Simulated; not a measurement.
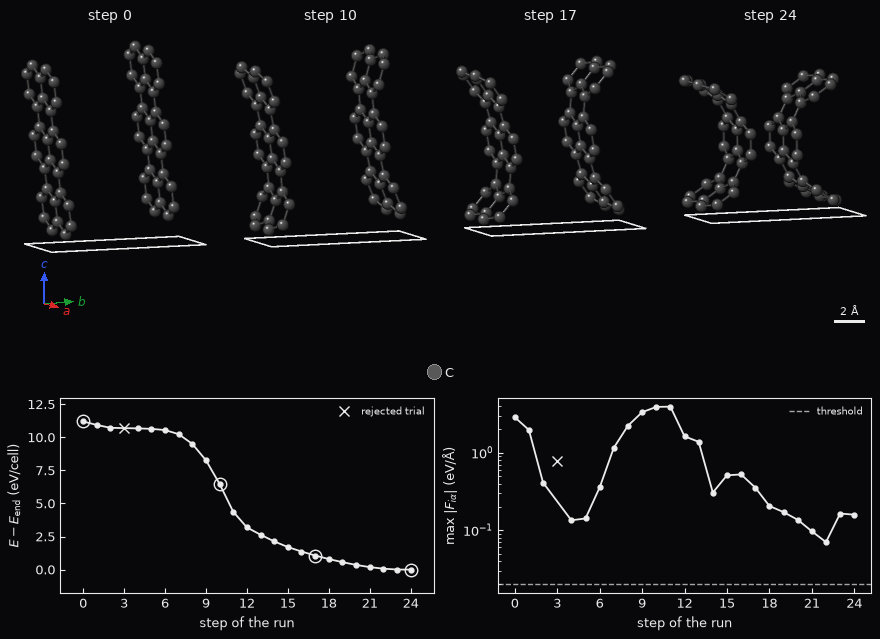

Frames of a relaxation of a slab of composition C (cut from the R-3m phase), marked on the history of the run. Style: ball-and-stick. Shown: the 2 × 1 repeat of the cell, outlined in the plane, without the vacuum, slightly off an axis.

Case: (0 1 2) slab, atoms relaxed. The slab is the (0 1 2) face of C.

Method: DFT PBEsol, scalar-relativistic, plane waves, PAW.

The input:
```yaml
crystal:
  lattice:
    - [2.4589175858, 0.0, 0.0]
    - [0.0, 11.2248621919, 0.0]
    - [0.0, 0.0, 27.2175197418]
  atoms:
    - { symbol: C, position: [0.5, 0.135595182, 0.2755578051] }
    - { symbol: C, position: [0.0, 0.1276280956, 0.3014298328] }
    - { symbol: C, position: [0.5, 0.8003910215, 0.3105140365] }
    - { symbol: C, position: [0.0, 0.7924239351, 0.3363860641] }
    - { symbol: C, position: [0.0, 0.1116015544, 0.3531690312] }
    - { symbol: C, position: [0.5, 0.103634468, 0.3790410589] }
    - { symbol: C, position: [0.0, 0.7763973939, 0.3881252626] }
    - { symbol: C, position: [0.5, 0.7684303075, 0.4139972903] }
    - { symbol: C, position: [0.5, 0.0876079267, 0.4307802574] }
    - { symbol: C, position: [0.0, 0.0796408403, 0.4566522851] }
    - { symbol: C, position: [0.5, 0.7524037662, 0.4657364888] }
    - { symbol: C, position: [0.0, 0.7444366798, 0.4916085164] }
    - { symbol: C, position: [0.0, 0.0636142991, 0.5083914836] }
    - { symbol: C, position: [0.5, 0.0556472127, 0.5342635112] }
    - { symbol: C, position: [0.0, 0.7284101386, 0.5433477149] }
    - { symbol: C, position: [0.5, 0.7204430522, 0.5692197426] }
    - { symbol: C, position: [0.5, 0.0396206715, 0.5860027097] }
    - { symbol: C, position: [0.0, 0.0316535851, 0.6118747374] }
    - { symbol: C, position: [0.5, 0.704416511, 0.6209589411] }
    - { symbol: C, position: [0.0, 0.6964494246, 0.6468309688] }
    - { symbol: C, position: [0.0, 0.0156270438, 0.6636139359] }
    - { symbol: C, position: [0.5, 0.0076599574, 0.6894859635] }
    - { symbol: C, position: [0.0, 0.6804228833, 0.6985701672] }
    - { symbol: C, position: [0.5, 0.6724557969, 0.7244421949] }
basis:
  ecutwfc: 420
kpoints:
  mp_grid: { grid: [14, 3, 1] }
hamiltonian:
  xc: pbesol
scf:
  occupations: { method: gaussian, width: 0.1 }
output:
  forces: true
  eigenvalues: true
  write_density: true
  write_potential: true
  elf: true
  volumetric_format: npy
relax:
  adjacent_minimum: "off"
  f_tol: 0.02
  max_steps: 60
efield:
  axis: 3
  dipole_correction: true
  ramp_width: 0.04
```

Command:
```bash
dft run input.yaml --threads 2 --pin off --max-ram 5120MiB --backend cpu --events-out ev --progress --plain --runs-dir out
```

Question: What happens along the run?

Answer: The run was cut off at its time limit before the relaxation converged, so the last structure is only a point on the way. The largest moves relative to the layer's centre, 2.68 Å, are those of C1 and C24. C24 goes at 42° to the normal (−c side). The lattice vectors keep their values. Some distances before and after: C1–C3 3.881 → 1.422 Å. New near contacts form, among them: C1–C3 (3.88 → 1.42 Å), C22–C24 (3.88 → 1.42 Å). After 23 accepted moves (24 points after the start) the energy has fallen by 11.203 eV per cell of the calculation. The largest force component goes from 2.9 to 0.16 eV/Å. The line search rejected the trial step at point 3 of the run, counted from 0. Cost: 28 min on 2 threads of Intel(R) Xeon(R) Platinum 8375C CPU @ 2.90GHz (Ice Lake), on a shared host, peak memory 1.6 GiB. From step 0 to 10: C1 moves most (1.29 Å), energy −4.724 eV per cell of the calculation. From step 10 to 17: C24 moves most (0.96 Å), energy −5.414 eV per cell of the calculation. From step 17 to 24: C atoms move most (1.27 Å), energy −1.066 eV per cell of the calculation.

| step | E − E(0), meV/atom | largest force component, eV/Å | note |
| --- | --- | --- | --- |
| 0 | 0.00 | 2.8624 |  |
| 1 | -11.06 | 1.9592 |  |
| 2 | -20.01 | 0.4108 |  |
| 3 | -19.13 | 0.7851 | rejected |
| 4 | -21.86 | 0.1344 |  |
| 5 | -23.28 | 0.1417 |  |
| 6 | -27.12 | 0.3555 |  |
| 7 | -40.00 | 1.1537 |  |
| 8 | -70.65 | 2.2215 |  |
| 9 | -122.22 | 3.3176 |  |
| 10 | -196.84 | 3.8840 |  |
| 11 | -284.48 | 3.9165 |  |
| 12 | -333.72 | 1.6242 |  |
| 13 | -356.84 | 1.3787 |  |
| 14 | -377.86 | 0.3058 |  |
| 15 | -395.70 | 0.5102 |  |
| 16 | -409.76 | 0.5237 |  |
| 17 | -422.40 | 0.3543 |  |
| 18 | -433.52 | 0.2054 |  |
| 19 | -443.28 | 0.1711 |  |
| 20 | -451.98 | 0.1364 |  |
| 21 | -458.91 | 0.0969 |  |
| 22 | -463.81 | 0.0703 |  |
| 23 | -466.51 | 0.1640 |  |
| 24 | -466.80 | 0.1586 |  |
